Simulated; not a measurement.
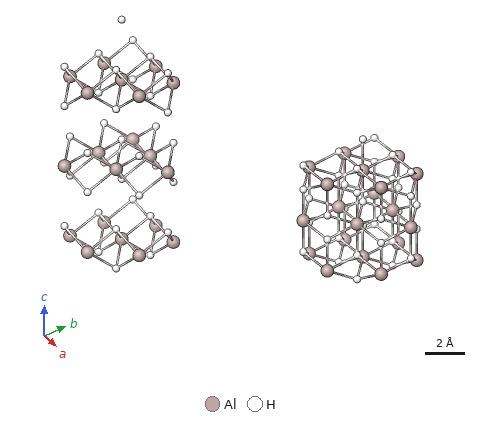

Two geometries of solid AlH2 (set up in P6_3/mmc) (coarse preliminary run), drawn at one scale. One is the start of a relaxation, the other its converged end. Style: ball-and-stick. Shown: the atoms within 4.2 Å of the atom that moves most (axes of the cell of the calculation), slightly off an axis.

The calculation used DFT PBE, scalar-relativistic, plane waves, PAW. Settings: plane-wave cutoff 420 eV; k-point mesh 6 × 6 × 4; occupations gaussian; smearing width 0.1 eV; no spin polarisation; cell and atoms relaxed; force threshold 0.0325 eV/Å; at most 70 steps.

> Which geometry has the lower energy?

The left one is the relaxed one. Case: 4 H put on empty site 2 of 1 host cells, relaxed. The largest moves relative to the cell, 0.14 Å, are those of H atoms. Al stays in place. The volume changes by +70.0 %, with a = b 2.840 → 2.729 Å (−3.9 %), c 4.754 → 8.757 Å (+84.2 %). Near-neighbour distances that change, for instance: Al–H 1.717 → 3.300 Å, Al–H 1.768 → 1.910 Å. Near contacts open: Al–H (1.72 → 3.30 Å). Among the angles between lasting bonds that change: Al–H–Al 106.9° → 91.2°, H–Al–H 106.9° → 91.2°, H–Al–H 124.7° → 131.3°. The space group stays P6_3/mmc (No. 194). After 24 accepted moves (27 points after the start) the energy has fallen by 581 meV per atom. Largest force component: 1.4 eV/Å at the start, under 0.0001 eV/Å at the end. The pressure goes from 51.19 to −0.01 GPa. At 3 points the geometry stayed and the basis and grid were re-selected for the new cell (energy shift of 58.5 meV per atom at most each time).

Run time: the PBE cell relaxation behind this (6 atoms in its input) took 18 s of wall time on 2 threads of Intel Xeon Platinum 8375C (Ice Lake), with a peak memory of 0.39 GiB. The command was `dft run input.yaml --threads 2 --pin off --max-ram 5120MiB --backend cpu --events-out ev --progress --plain --runs-dir out`. The machine was shared, so the time is rough. The program was a development build.
